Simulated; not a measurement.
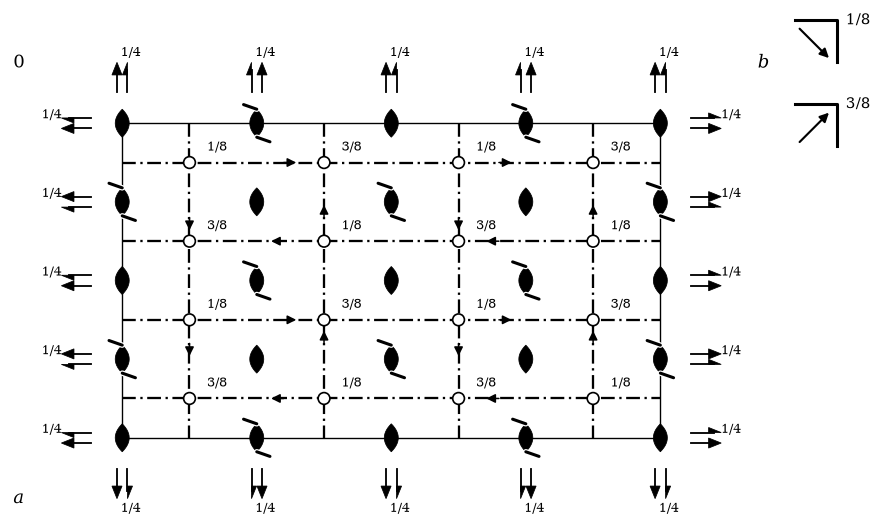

Symmetry elements of a space group, projected down c, computed from the operations of a computed or model structure of composition TiGe2.

Graphical symbols as in the International Tables (origin upper left, heights as fractions; handed screw axes are marked by their printed symbols).

Which space group is it?

Fddd, No. 70, origin choice 1; face-centred orthorhombic, point group mmm, 32 general positions a cell.

List the elements shown.

2₁ axes along c at (0, 1/4), (0, 3/4), (1/4, 0), (1/4, 1/2), (1/2, 1/4), (1/2, 3/4), (3/4, 0), (3/4, 1/2); 2 axes along c at (0, 0), (0, 1/2), (1/4, 1/4), (1/4, 3/4), (1/2, 0), (1/2, 1/2), (3/4, 1/4), (3/4, 3/4); inversion centres at (1/8, 1/8; c height 1/8), (1/8, 3/8; c height 3/8), (1/8, 5/8; c height 1/8), (1/8, 7/8; c height 3/8), (3/8, 1/8; c height 3/8), (3/8, 3/8; c height 1/8), (3/8, 5/8; c height 3/8), (3/8, 7/8; c height 1/8), (5/8, 1/8; c height 1/8), (5/8, 3/8; c height 3/8), (5/8, 5/8; c height 1/8), (5/8, 7/8; c height 3/8), (7/8, 1/8; c height 3/8), (7/8, 3/8; c height 1/8), (7/8, 5/8; c height 3/8), (7/8, 7/8; c height 1/8); d glide planes normal to a, at x = 1/8, 3/8, 5/8, 7/8; d glide planes normal to b, at y = 1/8, 3/8, 5/8, 7/8; a d glide plane normal to c at height 1/8; a d glide plane normal to c at height 3/8; 2 axes along a at heights 0, 1/4; 2 axes along b at heights 0, 1/4; 2₁ axes along a at heights 0, 1/4; 2₁ axes along b at heights 0, 1/4. Heights repeat every half period; positions are (a, b) fractions, modulo 1.

Write the general positions (in any order).

For each centring vector (0, 0, 0), (1/2, 0, 1/2), (1/2, 1/2, 0), (0, 1/2, 1/2):
x, y, z
−x, −y, z
x, −y, −z
−x, y, −z
−x+1/4, −y+1/4, −z+1/4
x+1/4, y+1/4, −z+1/4
−x+1/4, y+1/4, z+1/4
x+1/4, −y+1/4, z+1/4

The r2SCAN fixed-volume relaxation behind this (6 atoms in its input) took 5.1 min of wall time on one thread of Intel Xeon 6975P-C (Granite Rapids). Launch command: `dft run input.yaml --threads 1 --pin off --max-ram 2560MiB --backend cpu --events-out ev --progress --plain --runs-dir out`. The host was shared, so the time is rough. The program was a development build.
